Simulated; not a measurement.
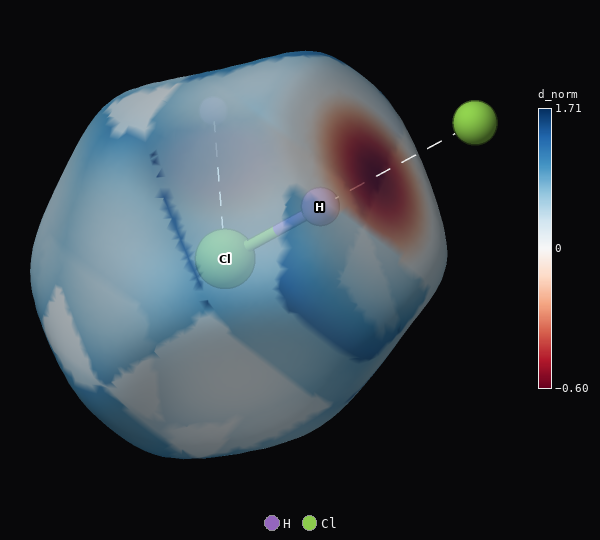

Hirshfeld surface computed for the HCl molecule in HCl (Cmc2_1), coloured by d_norm. Dashed lines lead to the closest neighbours outside.

The surface is where the fragment's share of the procrystal density (the sum of the densities of spherically averaged neutral Hartree-Fock atoms) equals one half. d_i and d_e are the distances from the surface to the nearest nucleus inside and outside; d_norm adds both, each measured against its van der Waals radius (Alvarez: H 1.20 Å, Cl 1.82 Å), so red marks contacts shorter than the sum of radii, white equal and blue longer. X–H bonds are as in the structure, not normalised.

Origin of the cell: a calculation's input that goes back to an entry of the Crystallography Open Database (an earlier step may have relaxed or displaced it).

```yaml
crystal:
  lattice:
    - [6.07932, 0.00000, 0.00000]
    - [0.00000, 5.00155, 0.00000]
    - [0.00000, 0.00000, 5.09356]
  atoms:
    - { symbol: H, position: [0.50000, 0.44477, 0.17992] }
    - { symbol: H, position: [0.50000, 0.55523, 0.67992] }
    - { symbol: Cl, position: [0.50000, 0.26446, 0.99008] }
    - { symbol: Cl, position: [0.50000, 0.73554, 0.49008] }
    - { symbol: H, position: [0.00000, 0.94477, 0.17992] }
    - { symbol: H, position: [0.00000, 0.05523, 0.67992] }
    - { symbol: Cl, position: [0.00000, 0.76446, 0.99008] }
    - { symbol: Cl, position: [0.00000, 0.23554, 0.49008] }
```

Q: Which contact with the surroundings is the closest relative to the atoms' sizes?

A: H···Cl at 2.15 Å, 71 % of the sum of the van der Waals radii.

Q: How is the surface shared among contacts (both directions of a pair summed)?

A: Cl···H 74 %, Cl···Cl 15 %, H···H 11 %.

Q: Give the size and shape of the surface.

A: It encloses about 35.7 Å³, has an area of about 55 Å² and a globularity of 0.96 (1 for a sphere).

The PBE+D3(BJ) single point behind this (4 atoms in its input) needed 8.2 s of wall time on one thread (processor not recorded). The program was a development build.
